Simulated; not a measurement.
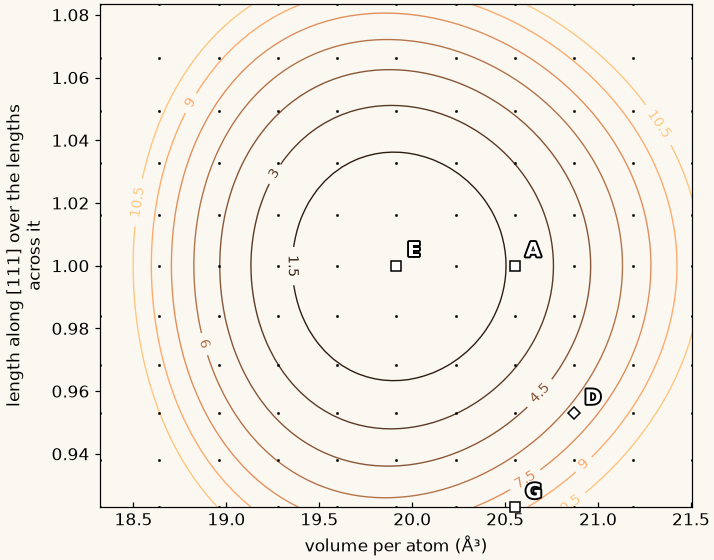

KF (Fm-3m, No. 225; 2 atoms in the cell). The energy is mapped over volume and the cell's shape. Coordinates scanned: (1) volume per atom; (2) length along [111] over the lengths across it, relative to the cubic cell. Nothing is relaxed (symmetry fixes all fractional coordinates). The scan uses an 11 × 11 grid. Points are written as (first, second). All energies are given in meV/atom relative to the lowest grid point. These are results of DFT PBE, scalar-relativistic, plane waves, PAW, not measurements. Settings: cutoff 520 eV, k-mesh 8×8×8, gaussian smearing 0.05 eV, no spin polarisation.

Drawn: contour lines labelled in meV/atom (none above 10.5), dots at the grid points, lettered points. Between grid points the surface is interpolated.

Is A the lowest point of the computed grid?

Answer. No. A lies 1.7 meV/atom above the lowest grid point, which is at (19.914 Å³, 1.000).

Which space group has the cell at each letter?

Answer. A: Fm-3m; D: R-3m; E: Fm-3m; G: R-3m.

What kind of point is each of A, D, E: minimum, saddle, maximum or slope?

Answer. A: on a slope; D: on a slope; E: minimum. (In these two coordinates alone; a stationary point may lie a little off the grid point.)

The run behind this (2 atoms in its input) took 2.3 min of wall time on one thread of Intel Xeon 6975P-C (Granite Rapids). Command: `dft run input.yaml --threads 1 --pin off --max-ram 2048MiB --backend cpu --events-out ev --progress --plain --runs-dir out`. The host was shared, so the time is rough. The program was a development build.
